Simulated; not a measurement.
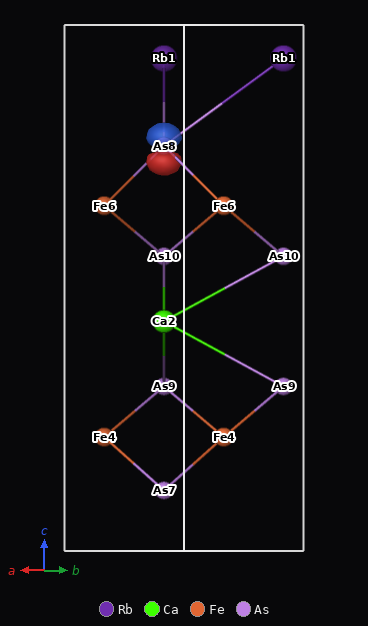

RbCaFe$_{4}$As$_{4}$: one atom of the 10-atom cell (and its periodic copies) was moved a little. Density after less density before, blue at +3 and red at −3 e/Å³, seen along [110]; cell a = 3.94 Å, b = 3.94 Å, c = 12.26 Å, α = 90.00°, β = 90.00°, γ = 90.00°. The lobes lie largely inside the PAW sphere, where the density is a smoothed one.

Space group P4/mmm; computed without spin polarisation. The cell comes from a database of computed structures, not from a measurement.

These are results of an electronic-structure code, DFT PBE, scalar-relativistic, plane waves, PAW, not measurements.

> Which atom moved, and which way?

As8 moved towards the blue lobe, upwards in the picture. In the run the shift was 0.15 Å along [0 0 1] in the axes of the cell drawn.

> How much does the computed force on the atom change?

The force on it changes by 1.34 eV/Å along the move, against it: a stiffness of about 8.9 eV/Å² for this sublattice shift.

Cost: of two timed runs behind this (inputs of 10 atoms), the shorter needed 82 s of wall time and the longer 91 s, on 2 threads of Arm Neoverse V1. The hosts were shared, so the times are rough. The program was a development build.
